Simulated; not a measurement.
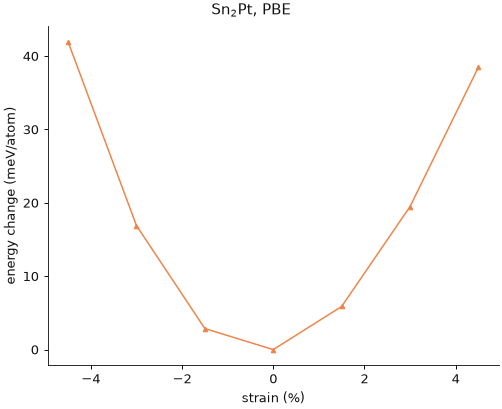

Figure. Energy change against strain for Sn₂Pt, space group Fm-3m (No. 225).

The energy rises on both sides of the starting structure, which is therefore the lowest of these points. The energy change is 41.96 meV/atom at strain −4.5 % and 38.51 meV/atom at 4.5 %; the lowest computed point is at strain 0.0 % (0.00 meV/atom). The solid is metallic at every point.

Calculation: energy, stress and cell of a relaxed crystal along a series of strains, atoms and what the cell freedom names relaxed within the symmetry; plane waves with PAW datasets, Γ-centred k mesh; energies extrapolated to zero smearing. Level: PBE, no spin polarisation.

- wave cutoff: 420 eV
- k mesh: 8×8×6
- occupations: Gaussian
- smearing width: 0.1 eV
- strain kind: biaxial in the ab plane
- cell freedom: length and tilt of c free

Cell as given: a = 4.634 Å, b = 4.634 Å, c = 6.553 Å, α = 90.00°, β = 90.00°, γ = 90.00°; 6 atoms.

Caveats: given cell holds a small stress on this mesh.

One of the inputs:
```
crystal:
  lattice:
    - [3.2767453839, 3.2767453839, 0.0]
    - [-3.2767453839, 3.2767453839, 0.0]
    - [0.0, 0.0, 6.5534907678]
  atoms:
    - { symbol: Sn, position: [0.0, 0.5, 0.75] }
    - { symbol: Sn, position: [0.5, 0.0, 0.75] }
    - { symbol: Sn, position: [0.5, 0.0, 0.25] }
    - { symbol: Sn, position: [0.0, 0.5, 0.25] }
    - { symbol: Pt, position: [0.0, 0.0, 0.0] }
    - { symbol: Pt, position: [0.5, 0.5, 0.5] }
basis:
  ecutwfc: 420
kpoints:
  mp_grid: { grid: [8, 8, 6] }
hamiltonian:
  xc: pbe
scf:
  occupations: { method: gaussian, width: 0.1 }
output:
  forces: true
  stress: true
  eigenvalues: true
```

Command:
```bash
dft run input.yaml --threads 1 --pin off --max-ram 1331MiB --backend cpu --events-out ev --progress --plain --runs-dir out
```

Wall time of the runs with 6 atoms in the input: PBE single point, 19 s; PBE cell relaxation (6 runs), 37 to 51 s each. They ran on one thread (processor not recorded). This isn't a like-for-like benchmark. The program was a development build.
